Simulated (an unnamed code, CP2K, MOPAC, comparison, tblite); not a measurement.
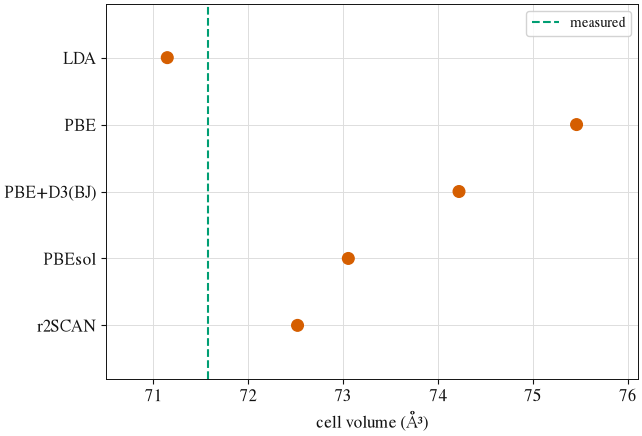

The figure shows the volume of the conventional cell by several levels of theory beside the measured value for SnO₂ (rutile (cassiterite)), space group P4_2/mnm (No. 136).

Method: density functional and related methods for the ideal system with static nuclei, beside a published experiment (unnamed code).

The measurement: X-ray diffraction; undoped bulk pellet, solid state reaction.

Settings: LDA: 420 eV, k mesh 6×6×8, own relaxed cell; PBE: 420 eV, k mesh 6×6×8, own relaxed cell; PBE+D3(BJ): 420 eV, k mesh 6×6×8, own relaxed cell; PBEsol: 420 eV, k mesh 6×6×8, own relaxed cell; r2SCAN: 500 eV, k mesh 6×6×8, own relaxed cell.

Question: What is the measured value?

Answer: The measured value is 71.5752 Å³.

Question: Which level comes nearest, and how far is each from the measurement?

Answer: Nearest: LDA. From nearest to farthest: LDA 71.15 (−0.6 %); r2SCAN 72.52 (+1.3 %); PBEsol 73.06 (+2.1 %); PBE+D3(BJ) 74.22 (+3.7 %); PBE 75.46 (+5.4 %) (values in Å³).

Question: Do the levels err to one side?

Answer: The measurement lies within the span of the levels: LDA falls short and PBE overshoots, the usual pattern of over- and underbinding.

Keep in mind: about the measurement and the calculation: same tetragonal conventional cell with two formula units; runs made as convergence tests (coarser mesh, lower cutoff, thinner slab) are left out here.

Notes kept with the whole set of runs made for this paper; some concern runs or levels that aren't shown here:
- Warning in the output of PBE, cutoff lowered to 240 eV probe on 4×4×6, PBE, cutoff lowered to 240 eV prerelax on 4×4×6, PBE, cutoff lowered to 240 eV relax on 8×8×12, PBE, cutoff lowered to 240 eV tight on 8×8×12, PBE, cutoff lowered to 240 eV static on 8×8×12: Warning: basis.ecutwfc = 240 eV is below the records' recommended 420 eV, and the density's cutoff is lower with it unless basis.ecutrho_ratio is high enough to keep the records' density cutoff: compare with a run at a higher cutoff
- Levels with a program named in square brackets are cheap methods (force fields, semi-empirical and tight-binding models, small bases), run as shipped; force fields were fitted by their makers to measured properties of such substances, so their agreement is no prediction.
- The G0W0 gaps come from finite sums over empty bands, soft PAW datasets and a coarse mesh; such runs are often more than 5 % from the converged G0W0 value.
- Functionals with unscreened exact exchange ran on a coarse mesh, on which their gaps converge slowly.
- Levels not marked +SOC leave out spin-orbit coupling, which matters for the bands of elements this heavy.
- The levels marked 'coarse k mesh' or 'cutoff lowered' are unconverged on purpose, to show what the saving costs.
- The runs used are flagged as follows: the cutoff lies below the one recommended for the datasets (PBE, cutoff lowered to 240 eV probe on 4×4×6, PBE, cutoff lowered to 240 eV prerelax on 4×4×6, PBE, cutoff lowered to 240 eV relax on 8×8×12, PBE, cutoff lowered to 240 eV tight on 8×8×12).
- Finished on this crystal but giving none of the quantities compared: G0W0 on PBE, PBEsol+SOC.
- A PBE, cutoff lowered to 240 eV run 'phonons by linear response' ended as timeout; a repeat with other settings finished and is the one used.

Run times, on various AMD EPYC, Arm Neoverse and Intel Xeon processors: PBEsol single point in the unnamed code, 0.6 s on 4 threads; PBE band structure in the unnamed code, 2.5 s on 4 threads; PBEsol cell relaxation in the unnamed code (2 runs), 2.5 to 6.7 s each on 4 threads; PBE cell relaxation in the unnamed code (7 runs), 9.7 to 74 s each on 1 to 2 threads. Each time covers all that its run computed. The hosts were shared with other jobs. The unnamed code was a development build.
